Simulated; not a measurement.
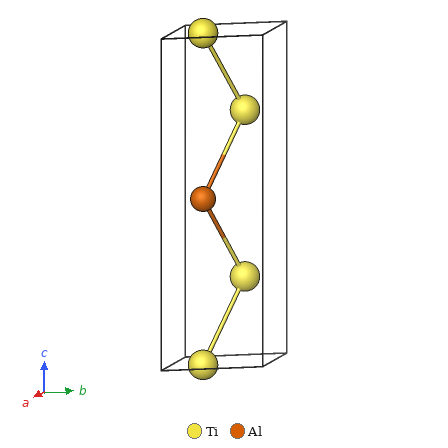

System: Ti₃Al, space group P-6m2 (No. 187). The picture shows the cell.

The given structure:
```yaml
crystal:
  lattice:
    - [2.89578, 0.00000, 0.00000]
    - [-1.44789, 2.50782, 0.00000]
    - [0.00000, 0.00000, 9.13935]
  atoms:
    - { symbol: Ti, position: [0.66667, 0.33333, 0.00000] }
    - { symbol: Ti, position: [0.33333, 0.66667, 0.75118] }
    - { symbol: Ti, position: [0.33333, 0.66667, 0.24882] }
    - { symbol: Al, position: [0.66667, 0.33333, 0.50000] }
```

How it was computed, with an electronic-structure code: one atom of a crystal moved along a line, all else fixed, by plane-wave density functional theory with PAW datasets, free energies less that of the undisturbed cell; scalar-relativistic. Level: PBEsol, no spin polarisation.

| setting | value |
| --- | --- |
| wave cutoff | 420 eV |
| k mesh | 18×18×6 |
| occupations | Gaussian |
| smearing width | 0.15 eV |
| k shift | (0, 0, 0) (mesh steps) |
| start | relaxed |
| moved atom | 2 |
| direction | (0, 0, 1) (Cartesian unit vector) |

Predict the energy change and force along the direction (sum over moved atoms) against displacement. The displacement takes the values −0.30, −0.20, −0.10, 0.00, 0.05, 0.10, 0.15, 0.20, 0.25, 0.30 Å.

The energy rises on both sides of the starting structure, which is therefore a minimum along this path. The energy change is 0.3237 eV/cell at displacement −0.30 Å and 0.3608 eV/cell at 0.30 Å; the lowest computed point is at displacement 0.00 Å (0.0000 eV/cell). The force along the direction (sum over moved atoms) falls from 2.24 eV/Å at displacement −0.30 Å to −2.55 eV/Å at 0.30 Å, and changes sign near 0.00 Å. The harmonic force constant k (E = k x²/2 near the start) is 7.25 eV/Å².

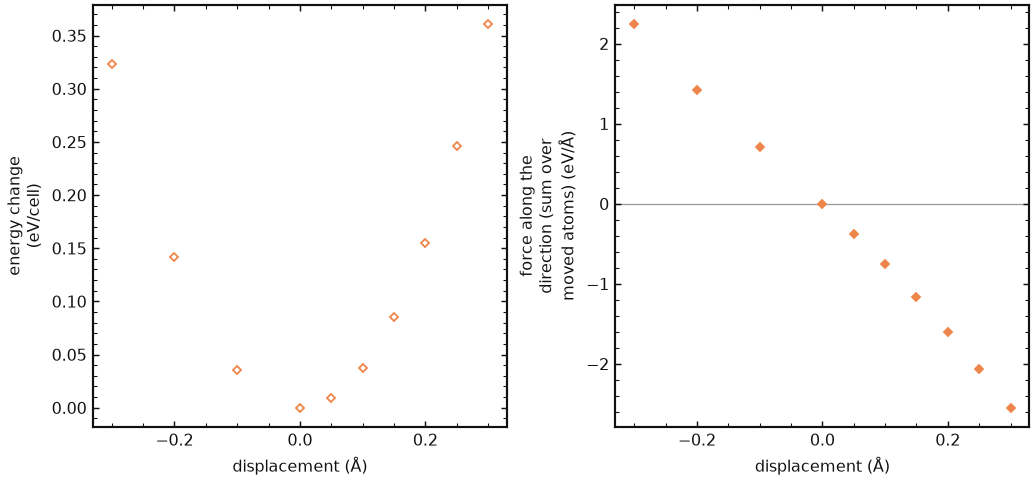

Timing: 10 of the runs behind this (PBEsol single point; inputs of 4 atoms) took 15 to 21 s of wall time each (median 16 s), on one thread of Intel Xeon Platinum 8488C (Sapphire Rapids). Launch command: `dft run input.yaml --threads 1 --pin off --max-ram 2560MiB --backend cpu --events-out ev --progress --plain --runs-dir out`. The hosts were shared, so the times are rough. The program was a development build.
